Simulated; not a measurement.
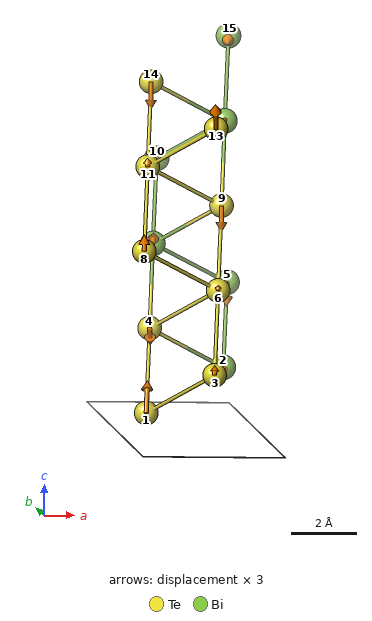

A relaxation of a slab of composition Bi₂Te₃ (cut from the R-3m phase). The starting structure is drawn; orange arrows show the displacements, 3 times their true length.

A ball-and-stick model of the cell of the calculation, outlined in the plane, without the vacuum, seen from a free direction.

The slab is the (1 0 1) face of Bi2Te3.

These are results of an electronic-structure code, DFT PBEsol, scalar-relativistic, plane waves, PAW, not measurements.

The input:
```yaml
crystal:
  lattice:
    - [4.3933726414, 0.0, 0.0]
    - [-2.1966863207, 9.7433368343, 0.0]
    - [0.0, 0.0, 25.5493194548]
  atoms:
    - { symbol: Te, position: [0.1078766064, 0.2157532127, 0.2935498933] }
    - { symbol: Bi, position: [0.8077184378, 0.6154368757, 0.3236050483] }
    - { symbol: Te, position: [0.5169392686, 0.0338785371, 0.3527210742] }
    - { symbol: Te, position: [0.2242275036, 0.4484550072, 0.382030613] }
    - { symbol: Bi, position: [0.9334487198, 0.8668974397, 0.4111466003] }
    - { symbol: Te, position: [0.6332916384, 0.2665832769, 0.4412016465] }
    - { symbol: Bi, position: [0.3331334699, 0.6662669398, 0.4712568015] }
    - { symbol: Te, position: [0.0423543006, 0.0847086013, 0.5003728274] }
    - { symbol: Te, position: [0.7496425357, 0.4992850713, 0.5296823662] }
    - { symbol: Bi, position: [0.4588637519, 0.9177275038, 0.5587983535] }
    - { symbol: Te, position: [0.1587066705, 0.317413341, 0.5888533997] }
    - { symbol: Bi, position: [0.858548502, 0.717097004, 0.6189085547] }
    - { symbol: Te, position: [0.5677693327, 0.1355386654, 0.6480245806] }
    - { symbol: Te, position: [0.2750575677, 0.5501151355, 0.6773341194] }
    - { symbol: Bi, position: [0.984278784, 0.9685575679, 0.7064501067] }
basis:
  ecutwfc: 420
kpoints:
  mp_grid: { grid: [8, 4, 1] }
hamiltonian:
  xc: pbesol
scf:
  occupations: { method: gaussian, width: 0.1 }
output:
  forces: true
  eigenvalues: true
  write_density: true
  write_potential: true
  elf: true
  volumetric_format: npy
relax:
  adjacent_minimum: "off"
  f_tol: 0.02
  max_steps: 60
efield:
  axis: 3
  dipole_correction: true
  ramp_width: 0.04
```

Launched with:
```bash
dft run input.yaml --threads 8 --pin off --max-ram 15360MiB --backend cpu --events-out ev --progress --plain --runs-dir out
```

Which element moves most?

Tellurium: up to 0.37 Å, against 0.27 Å for bismuth.

Describe the change and its energy.

The largest move relative to the structure's centre is that of Te1, 0.37 Å at 34° to the normal (+c side). By element the largest moves are Te 0.37 Å, Bi 0.27 Å. The lattice vectors keep their values. Among the contacts that change: Bi5–Te8 3.115 → 3.546 Å, Te1–Te4 3.202 → 2.791 Å, Te11–Te14 3.202 → 2.902 Å, Te6–Te9 3.202 → 2.908 Å. Bond angles that change, for instance: Bi7–Te9–Te11 177.9° → 167.4°, Te6–Te9–Bi7 91.8° → 101.6°, Te4–Bi7–Bi5 93.6° → 83.9°. After 5 geometry steps the energy has fallen by 1.122 eV per cell of the calculation. The largest force component goes from 1.2 to 0.016 eV/Å. Cost: 7.4 min on 8 threads of Arm Neoverse V1, on a shared host, peak memory 6.1 GiB.
